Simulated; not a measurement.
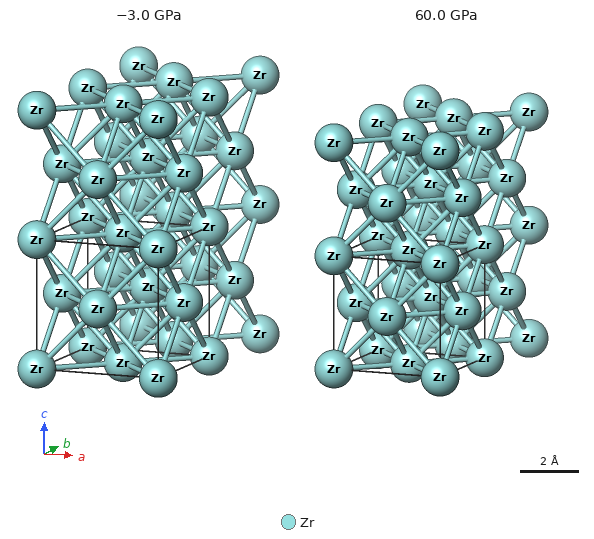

Crystalline Zr (set up in Fm-3m), relaxed (cell and atoms) at several target pressures. The picture shows the first and the last member. The picture is a ball-and-stick view of the conventional cell (4 times the calculation's cell), repeated 1 × 2 × 2 with one cell outlined, seen slightly off an axis. Lengths and directions refer to the drawn axes.

Computed with an electronic-structure code: DFT PBE, scalar-relativistic, plane waves, PAW. Settings: plane-wave cutoff 420 eV; k-point mesh 16 × 16 × 16 at −3.0 to 15.0, 18 × 18 × 18 at 30.0 and 60.0 GPa; occupations gaussian; smearing width 0.1 eV; no spin polarisation; cell and atoms relaxed; force threshold 0.008 eV/Å.

```tsv
pressure (GPa)	volume (Å³/atom)	a (Å)
−3.0	24.029	4.581
0.0	23.193	4.527
3.0	22.468	4.479
8.0	21.445	4.410
15.0	?	?
30.0	18.444	4.194
60.0	16.064	4.005
```

Q: One row is withheld. What does the calculation give there?

A: Murnaghan's form V = V₀(1 + B′P/B₀)^(−1/B′), with V₀ = 23.193 Å³ from the row at zero pressure, fits the other rows with B₀ = 91.1 GPa and B′ = 2.94 (largest miss 0.022 Å³). At 15.0 GPa it gives 23.193 × (1 + 2.94 × 15.0/91.1)^(−1/2.94) = 20.279 Å³ per atom. The calculation gives 20.287 Å³/atom (a = 4.329 Å). The estimate is 0.008 Å³/atom too low. From the first member to the last: Zr–Zr 3.239 → 2.832 Å.

The whole series:

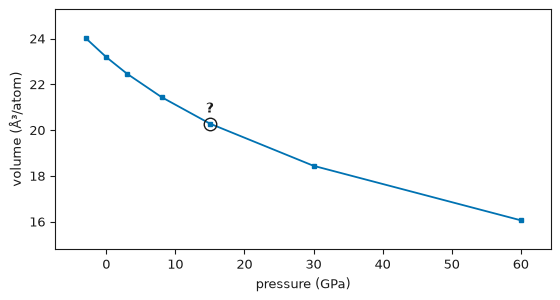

Timing: 7 of the runs behind this needed 5 to 23 s of wall time each (median 15 s), on one thread of Intel Xeon 6975P-C (Granite Rapids), where recorded. Of these: PBE cell relaxation, 5 s. Launch command of the longest: `dft run input.yaml --threads 1 --pin off --max-ram 1331MiB --backend cpu --events-out ev --progress --plain --runs-dir out`. Some hosts were shared, so the times are rough. The program was a development build.
